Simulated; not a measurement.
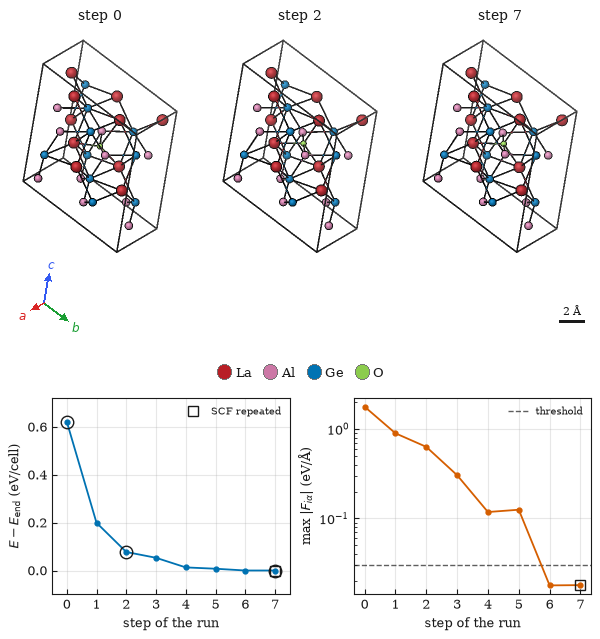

Frames of a relaxation of a defect cell of composition La10Al10Ge10O, marked on the history of the run. The picture is a ball-and-stick view of the cell of the calculation (origin shifted), seen slightly off an axis.

Atoms near the defect were shaken at random by about 0.05 Å in each direction, so part of the fall in energy undoes that.

Level of theory: DFT PBE, scalar-relativistic, plane waves, PAW.

Input file:
```yaml
crystal:
  lattice:
    - [8.7481625608, -4.3740812804, 0.0]
    - [4.3740812804, 8.7481625608, 0.0]
    - [-6.5611219206, -2.1870406402, 7.4260828067]
  atoms:
    - { symbol: La, position: [0.7493965513, 0.7493965513, 0.4987931027] }
    - { symbol: La, position: [0.1493965513, 0.9493965513, 0.4987931027] }
    - { symbol: La, position: [0.5545446685, 0.1531262005, 0.5071124436] }
    - { symbol: La, position: [0.9493965513, 0.3493965513, 0.4987931027] }
    - { symbol: La, position: [0.3488493055, 0.5482495065, 0.5023244417] }
    - { symbol: La, position: [0.6993965513, 0.5993965513, 0.9987931027] }
    - { symbol: La, position: [0.0993965513, 0.7993965513, 0.9987931027] }
    - { symbol: La, position: [0.4993965513, 0.9993965513, 0.9987931027] }
    - { symbol: La, position: [0.8993965513, 0.1993965513, 0.9987931027] }
    - { symbol: La, position: [0.2993965513, 0.3993965513, 0.9987931027] }
    - { symbol: Al, position: [0.9328860281, 0.1328860281, 0.6657720562] }
    - { symbol: Al, position: [0.3383303799, 0.3242275117, 0.665324314] }
    - { symbol: Al, position: [0.7311194884, 0.5285713043, 0.6618943357] }
    - { symbol: Al, position: [0.1328860281, 0.7328860281, 0.6657720562] }
    - { symbol: Al, position: [0.5328860281, 0.9328860281, 0.6657720562] }
    - { symbol: Al, position: [0.2828860281, 0.1828860281, 0.1657720562] }
    - { symbol: Al, position: [0.6828860281, 0.3828860281, 0.1657720562] }
    - { symbol: Al, position: [0.0828860281, 0.5828860281, 0.1657720562] }
    - { symbol: Al, position: [0.4828860281, 0.7828860281, 0.1657720562] }
    - { symbol: Al, position: [0.8828860281, 0.9828860281, 0.1657720562] }
    - { symbol: Ge, position: [0.1660174206, 0.1660174206, 0.3320348412] }
    - { symbol: Ge, position: [0.5660174206, 0.3660174206, 0.3320348412] }
    - { symbol: Ge, position: [0.9660174206, 0.5660174206, 0.3320348412] }
    - { symbol: Ge, position: [0.3660174206, 0.7660174206, 0.3320348412] }
    - { symbol: Ge, position: [0.7660174206, 0.9660174206, 0.3320348412] }
    - { symbol: Ge, position: [0.3160174206, 0.6160174206, 0.8320348412] }
    - { symbol: Ge, position: [0.7160174206, 0.8160174206, 0.8320348412] }
    - { symbol: Ge, position: [0.1160174206, 0.0160174206, 0.8320348412] }
    - { symbol: Ge, position: [0.5160174206, 0.2160174206, 0.8320348412] }
    - { symbol: Ge, position: [0.9160174206, 0.4160174206, 0.8320348412] }
    - { symbol: O, position: [0.5034052454, 0.3881331455, 0.6083137613] }
basis:
  ecutwfc: 420
  xc_grid: 2
kpoints:
  mp_grid: { grid: [3, 3, 3], shift: [0.0, 0.0, 0.0] }
hamiltonian:
  xc: pbe
scf:
  occupations: { method: gaussian, width: 0.05 }
output:
  forces: true
  stress: false
  eigenvalues: true
  write_density: true
  write_potential: true
  elf: true
  volumetric_format: npy
relax:
  adjacent_minimum: "off"
  f_tol: 0.03
  max_steps: 40
```

Command:
```bash
dft run input.yaml --threads 8 --pin off --max-ram 14336MiB --backend cpu --events-out ev --progress --plain --runs-dir out
```

Q: Describe the path.

A: O31 moves most: 0.40 Å roughly along [1 2 2]. Largest moves by element: O 0.40 Å, Al 0.21 Å, La 0.08 Å, Ge 0.05 Å. The cell doesn't change. Near-neighbour distances that change, for instance: La3–O31 2.193 → 2.533 Å, La6–O31 2.904 → 2.564 Å, Al13–O31 2.293 → 1.991 Å, La2–Al12 3.276 → 3.436 Å. Bond angles that change, for instance: Al12–O31–Al13 158.2° → 178.0°, La3–O31–La5 141.0° → 123.8°, Ge21–Al12–O31 78.9° → 94.0°. The energy falls by 0.622 eV per cell of the calculation in 6 accepted moves (7 points after the start). The largest force component goes from 1.8 to 0.018 eV/Å. 1 step only repeated the SCF at the same geometry. The run took 7.6 min on 8 threads of Arm Neoverse V1, with other jobs on the host, peak memory 5.1 GiB. From step 0 to 2: O31 moves most (0.39 Å), energy −0.545 eV per cell of the calculation. From step 2 to 7: Al13 moves most (0.16 Å), energy −77.3 meV per cell of the calculation.
